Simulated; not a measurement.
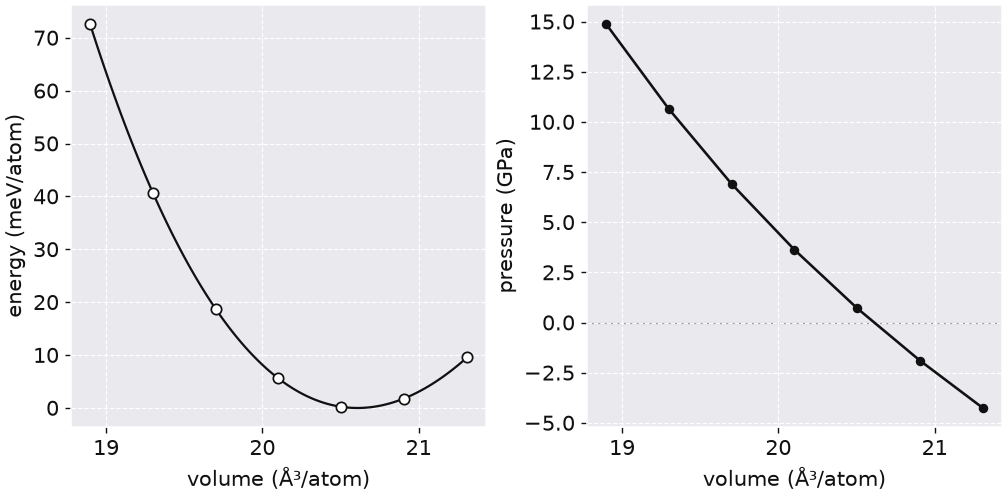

Plotted: energy and pressure against volume for SbPt, space group P6_3/mmc (No. 194).

Cell as given: a = 4.120 Å, b = 4.120 Å, c = 5.470 Å, α = 90.00°, β = 90.00°, γ = 120.00°; 4 atoms.

Calculation: plane-wave DFT, no spin polarisation; energies at scaled volumes of the given cell, shape and fractions fixed, counted from the fit's minimum, third-order Birch-Murnaghan fit. Level: PBEsol.

k mesh 8×8×5; occupations Fermi–Dirac; smearing width 0.05 eV; potentials built-in PAW; wave cutoff 420 eV; density cutoff 1680 eV.

**How stiff is the solid, and where is its volume at rest?**

A third-order Birch–Murnaghan fit gives V0 = 20.61 Å³/atom, B0 = 137 GPa and B′ = 5.1.

**What does the pressure do across the range?**

It falls from 14.89 GPa at volume 18.90 Å³/atom to −4.26 GPa at 21.31 Å³/atom, and changes sign near 20.61 Å³/atom.

Keep in mind: spin-orbit coupling left out, heavy elements; the atomic fractions, and in a volume scan the shape, are frozen while scaling, which makes layered, chain and framework solids too stiff.

Time and hardware: the PBEsol equation of state behind this (4 atoms in its input) took 20 s on 2 threads of Arm Neoverse V1. The host was shared with other jobs. The program was a development build.
